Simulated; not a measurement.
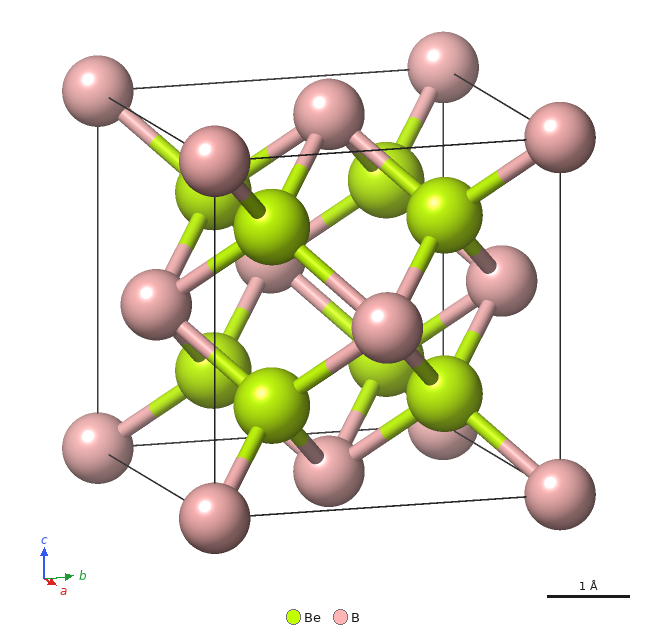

This ball-and-stick model is shown slightly off an axis. Lines trace the edges of the conventional unit cell.

The lattice constants are a = 4.48 Å, b = 4.48 Å, c = 4.48 Å, α = 90.00°, β = 90.00°, γ = 90.00°.

### Determine the stoichiometry.

Be₂B. The cell holds 8 Be, 4 B, counting shared atoms by their share.

### Which of the Bravais lattices applies?

Face-centred cubic.

### Give the space group.

Fm-3m (No. 225), with Be on 8c and B on 4a.

### Which prototype does it follow?

Antifluorite.

### To which atoms is each Be bonded?

Four B in a tetrahedral arrangement at about 1.9 Å.

### How do the bonded atoms link up through the crystal?

The bonds build a three-dimensional framework.

The initial geometry was a structure as deposited in the Crystallography Open Database. It was relaxed with the program, DFT PBE, scalar-relativistic, plane waves, PAW under a constraint or pressure on the cell, so some stress remains.

At this level of theory the cell isn't at rest (compressed, at 10 GPa), so its distances can differ from those at equilibrium, the more so the softer the solid.

The run behind this (3 atoms in its input) took 2.8 s of wall time on one thread (processor not recorded). The command was `dft run input.yaml --threads 1 --pin off --max-ram 1331MiB --backend cpu --events-out ev --progress --plain --runs-dir out`. The program was a development build.
